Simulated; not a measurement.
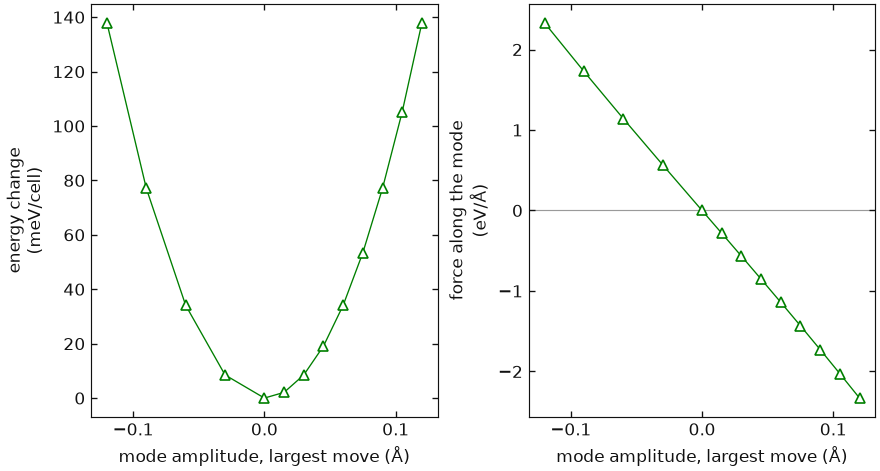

Plotted: energy change and force along the mode against mode amplitude for W, space group Pm-3n (No. 223).

Starting cell:
```
CELL_PARAMETERS angstrom
5.05303 0.00000 0.00000
0.00000 5.05303 0.00000
0.00000 0.00000 5.05303
ATOMIC_POSITIONS crystal
W 0.00000 0.00000 0.00000
W 0.50000 0.50000 0.50000
W 0.00000 0.50000 0.25000
W 0.00000 0.50000 0.75000
W 0.25000 0.00000 0.50000
W 0.75000 0.00000 0.50000
W 0.50000 0.75000 0.00000
W 0.50000 0.25000 0.00000
```

Displacement pattern for amplitude 1 (x, y, z for each atom, in the order of the cell):
```tsv
atom	x	y	z
W1	0.00	0.21	0.00
W2	0.00	0.21	0.00
W3	0.00	0.39	0.00
W4	0.00	0.39	0.00
W5	0.00	0.39	0.00
W6	0.00	0.39	0.00
W7	0.00	-1.00	0.00
W8	0.00	-1.00	0.00
```

Computed with an electronic-structure code: a normal mode of the cell frozen into a crystal at growing amplitude, by plane-wave density functional theory with PAW datasets, free energies less that of the undisturbed cell; scalar-relativistic. Level: r2SCAN, no spin polarisation.

```
       setting                   value
   wave cutoff                  500 eV
        k mesh                   8×8×8
   occupations                Gaussian
smearing width                 0.15 eV
       k shift  (0, 0, 0) (mesh steps)
         start                 relaxed
```

The points at mode amplitude −0.09, −0.03, 0.06 and 0.12 follow from computed ones by symmetry.

### Is the starting structure at a minimum along this coordinate?

Yes: the energy rises on both sides of the starting structure, which is therefore a minimum along this path.

### What does the force along the mode do across the range?

It falls from 2.33 eV/Å at mode amplitude −0.120 Å to −2.33 eV/Å at 0.120 Å, and changes sign near 0.000 Å.

The computed values:

```
mode amplitude, largest move (Å)  energy change (meV/cell)  force along the mode (eV/Å)
                          -0.120                     137.9                         2.33
                          -0.090                      77.1                         1.73
                          -0.060                      34.1                         1.14
                          -0.030                       8.5                         0.57
                           0.000                       0.0                         0.00
                           0.015                       2.1                        -0.28
                           0.030                       8.5                        -0.57
                           0.045                      19.1                        -0.85
                           0.060                      34.1                        -1.14
                           0.075                      53.4                        -1.43
                           0.090                      77.1                        -1.73
                           0.105                     105.2                        -2.03
                           0.120                     137.9                        -2.33
```

Cost: 9 of the runs behind this (r2SCAN single point; inputs of 8 atoms) needed 57 to 65 s of wall time each (median 64 s), on 2 threads of Arm Neoverse V1 or Intel Xeon at 2.5 GHz (Skylake/Cascade Lake). Launch command: `dft run input.yaml --threads 2 --pin off --max-ram 5120MiB --backend cpu --events-out ev --progress --plain --runs-dir out`. The hosts were shared, so the times are rough. The program was a development build.
